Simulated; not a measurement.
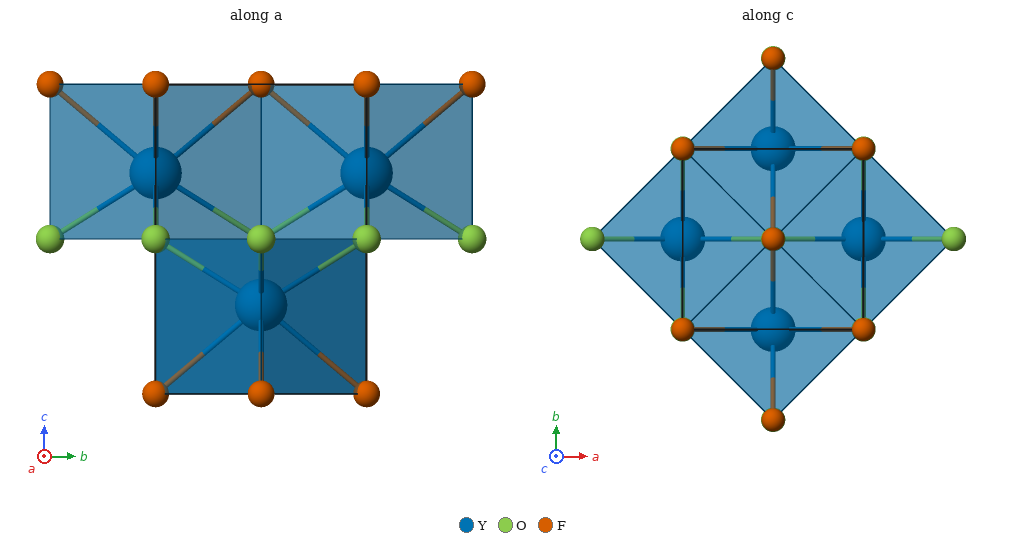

The figure gives a polyhedral picture of the atoms, viewed along the a axis and along the c axis. The edges of the conventional unit cell are marked. A few atoms beyond the faces are included.

YOF, space group P4/nmm (No. 129), a = 3.73 Å, b = 3.73 Å, c = 5.48 Å, α = 90.00°, β = 90.00°, γ = 90.00°.

Run with DFT PBEsol, scalar-relativistic, plane waves, PAW and these settings: plane-wave cutoff 420 eV, Brillouin-zone sampling on a 6×6×4 mesh, Gaussian smearing of 0.02 eV, no spin polarisation.

> How large a gap does the method give, if there is one?

An insulator at this level, with a gap of 5.13 eV.

> What pressure does the calculation give for this cell?

The computed pressure is 4.5 GPa (compressed: it would expand). The stress isn't hydrostatic: its largest component is 6.7 GPa in size.

The structure was taken from a structure listed in the Materials Project. The cell was then strained or its atoms displaced on purpose. It was run through an electronic-structure code as a DFT input.

At this level of theory the cell isn't at rest (compressed, at 4 GPa), so its distances can differ from those at equilibrium, the more so the softer the solid.

Run time: the run behind this (6 atoms in its input, 2 SCF iterations) took 19 s of wall time on one thread of Intel Xeon at 2.7 GHz, with a peak memory of 0.38 GiB. Command: `dft run input.yaml --threads 1 --pin off --max-ram 2560MiB --backend cpu --events-out ev --progress --plain --runs-dir out`. The host was shared, and the program was a development build.
